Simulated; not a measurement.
System: ZrNi.

Space group Cmcm; the calculation finds a residual pressure of about −4 GPa at this fixed cell; spin-polarised.

```yaml
crystal:
  lattice:
    - [3.26800, 0.00000, 0.00000]
    - [0.00000, 9.93700, 0.00000]
    - [0.00000, 0.00000, 4.10100]
  atoms:
    - { symbol: Zr, position: [0.00000, 0.36090, 0.25000] }
    - { symbol: Zr, position: [0.50000, 0.86090, 0.25000] }
    - { symbol: Zr, position: [0.50000, 0.13910, 0.75000] }
    - { symbol: Zr, position: [0.00000, 0.63910, 0.75000] }
    - { symbol: Ni, position: [0.00000, 0.08170, 0.25000] }
    - { symbol: Ni, position: [0.50000, 0.58170, 0.25000] }
    - { symbol: Ni, position: [0.50000, 0.41830, 0.75000] }
    - { symbol: Ni, position: [0.00000, 0.91830, 0.75000] }
```

The calculation used DFT PBEsol, scalar-relativistic, plane waves, PAW.

> Which states lie at the band edges, or at the Fermi level if it is a metal?

The calculation finds no gap at the Fermi level. The states at the Fermi level: Zr 4d (70 %) and Ni 3d (20 %) by Löwdin projection on a minimal orbital set; in space Ni about 50 % and Zr about 50 %. The two measures disagree here: the projection uses a minimal set of atomic orbitals, while the spatial cells share out diffuse density by volume.

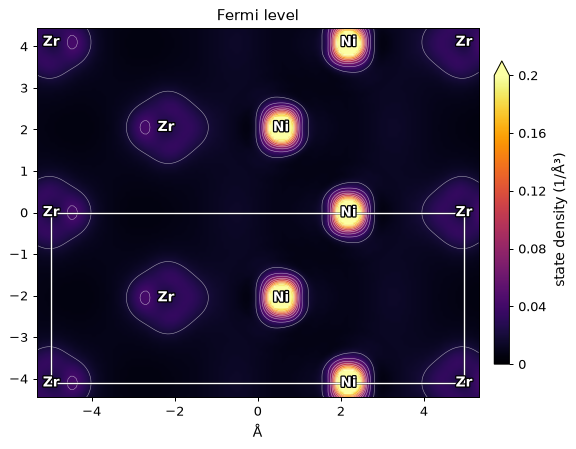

Computed densities of these states (window −0.25 to +0.25 eV about the Fermi level) on the (100) plane of the conventional cell.

In a PAW calculation such maps are meaningful between the atoms, not at the nuclei.

Run time: 3.5 min on 2 threads of Arm Neoverse N1, with other jobs on the host, peak memory 1.2 GiB.
